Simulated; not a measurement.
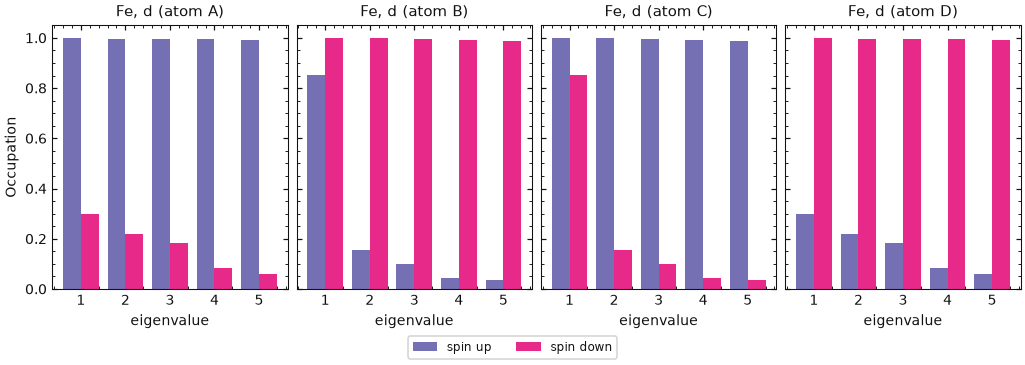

Describe the figure.

Eigenvalues of the local occupation matrix of the d shell, one panel for each unlike atom (Löwdin-orthogonalised atomic projectors). System: Fe$_{2}$PO$_{5}$, space group I4_1/amd (No. 141), 16 atoms in the cell, a database entry, rescaled. Computed with an electronic-structure code: DFT with PBE, PAW plane waves, U = 5.27 eV, J = 0.81 eV on Fe d, spin-polarised, 4×4×5 k mesh, 420 eV cutoff, Gaussian smearing of 0.023 eV.

Counting eigenvalues over 0.6 as filled, Fe (atom A) has 5 filled d states (d⁵), 5 up and 0 down, high spin; the eigenvalues sum to 5.8; Fe (atom B) has 6 filled d states (d⁶), 1 up and 5 down, high spin; the eigenvalues sum to 6.2; Fe (atom C) has 6 filled d states (d⁶), 5 up and 1 down, high spin; the eigenvalues sum to 6.2; Fe (atom D) has 5 filled d states (d⁵), 0 up and 5 down, high spin; the eigenvalues sum to 5.8. The small eigenvalues come from mixing with neighbours' orbitals.

The atoms aren't at rest in this cell (largest force 0.8 eV/Å), so the relaxed material can differ.

Run time: the run behind this (16 atoms in its input) needed 97 s of wall time on 2 threads (processor not recorded). The program was a development build.
